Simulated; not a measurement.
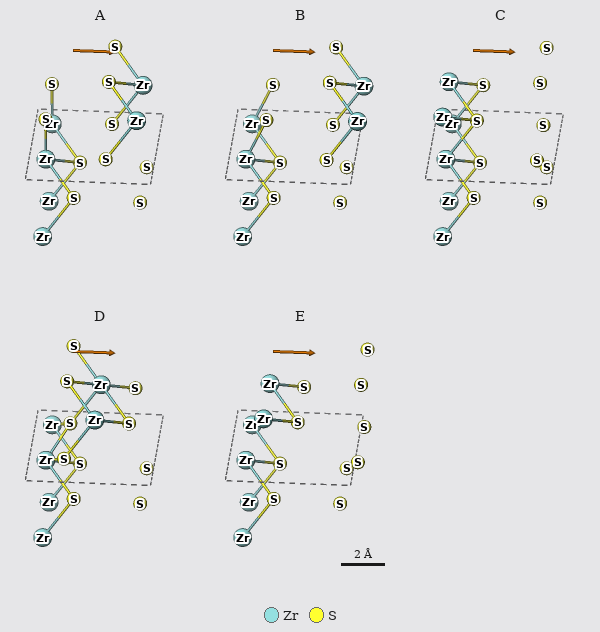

A scan of crystalline ZrS$_{2}$ (P-3m1): the crystal above a cut along the (1 0 0) plane of the conventional cell (between a plane of Zr below and one of S above, 1.05 Å apart) is slid rigidly by fractions of an in-plane lattice vector 5.88 Å long (a generalised stacking fault). One cut stands in each cell, which starts 12.6 Å high; nothing is relaxed, and the dashed outline marks the cut, the arrow on top the direction of slip. A ball-and-stick model of the layers on both sides of the cut, seen obliquely from above.

Theory: DFT PBEsol, scalar-relativistic, plane waves, PAW. (plane-wave cutoff 420 eV; k-point mesh 7 × 5 × 3; occupations gaussian; smearing width 0.05 eV; no spin polarisation). Energies (free energies at the smearing named) are counted from the relaxed crystal.

Order these geometries by energy, lowest first.

Lowest first: C (the slip 0.00, 0 mJ/m²), B (the slip 0.917, 552 mJ/m²), E (the slip 0.167, 2101 mJ/m²), D (the slip 0.417, 2359 mJ/m²), A (the slip 0.75, 2930 mJ/m²). Over the whole scan: the curve starts and ends at zero, since a full lattice vector restores the crystal. Its highest computed point is 3200 mJ/m² at slip 0.25. The local minimum at 0.50 (2087 mJ/m²) is a metastable fault on this line; the lower of the two humps that part it from the perfect crystal is 3080 mJ/m² high. The path isn't symmetric about half-way. Relaxation across the fault would lower the values. The band gap on the mesh, 0.80 eV in the reference, closes at 0.417, 0.50, 0.583, 0.667.

Time and hardware: 12 of the runs behind this (PBEsol single point; inputs of 12 atoms) took 19 to 39 s of wall time each (median 28 s), on 2 threads of Arm Neoverse V1. Launch command: `dft run input.yaml --threads 2 --pin off --max-ram 5120MiB --backend cpu --events-out ev --progress --plain --runs-dir out`. The hosts were shared, so the times are rough. The program was a development build.
